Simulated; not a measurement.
CaIrO₃ (space group Cmcm, No. 63). Coordinates: the geometry relaxed (final pressure about 1.5 GPa) with the program, DFT, PAW plane waves, r2scan.

```
CELL_PARAMETERS angstrom
3.12688 0.00000 0.00000
0.00000 9.85174 0.00000
0.00000 0.00000 7.27746
ATOMIC_POSITIONS crystal
Ca 0.50000 0.74834 0.25000
Ca 0.00000 0.75166 0.75000
Ir 0.50000 0.50000 0.50000
Ir 0.00000 0.00000 0.00000
O 0.00000 0.92404 0.25000
O 0.50000 0.57596 0.75000
O 0.00000 0.62682 0.44973
O 0.50000 0.87318 0.94973
O 0.00000 0.62682 0.05027
O 0.50000 0.87318 0.55027
Ca 0.00000 0.24834 0.25000
Ca 0.50000 0.25166 0.75000
Ir 0.00000 0.00000 0.50000
Ir 0.50000 0.50000 0.00000
O 0.50000 0.42404 0.25000
O 0.00000 0.07596 0.75000
O 0.50000 0.12682 0.44973
O 0.00000 0.37318 0.94973
O 0.50000 0.12682 0.05027
O 0.00000 0.37318 0.55027
```

Bonds are taken as Ir–O below 2.3 Å; Ca is left out of the net, as the electropositive filling of the structure. Atoms with one bond or none are removed and atoms with two bonds are replaced by edges, until no such atom is left. Two bridges between the same pair of nodes count as one edge.

What net does this leave?

The result is a uninodal 4-connected, two-periodic (layers) net: Ir is a 4-connected node. O becomes part of the edges. It is the sql net, known from the square lattice. The layers lie parallel to (010).

```json
{"node": "Ir", "links": "4", "point symbol": "4⁴·6²", "coordination sequence": "4 8 12 16 20 24 28 32"}
```

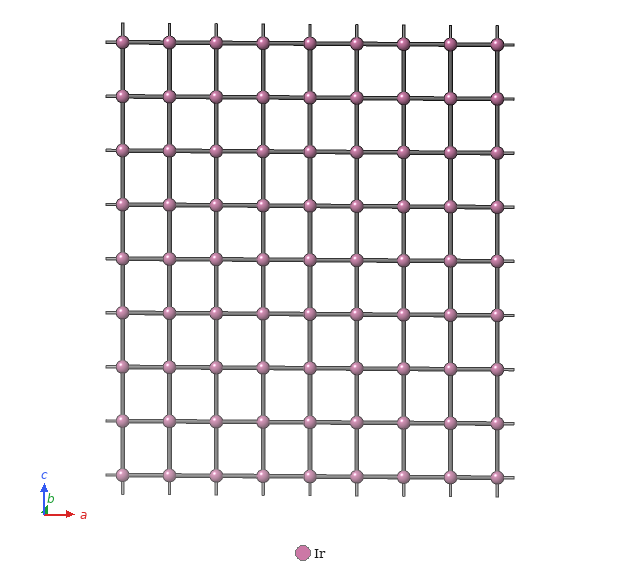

Nodes are coloured by topological kind. One layer is drawn. Edges to nodes outside the piece are drawn as stubs.

Cost: the run behind this (10 atoms in its input) took 96 s (wall time) on 2 threads (processor not recorded). The command was `dft run input.yaml --threads 2 --pin off --max-ram 3584MiB --backend cpu --events-out ev --progress --plain --runs-dir out`. The program was a development build.
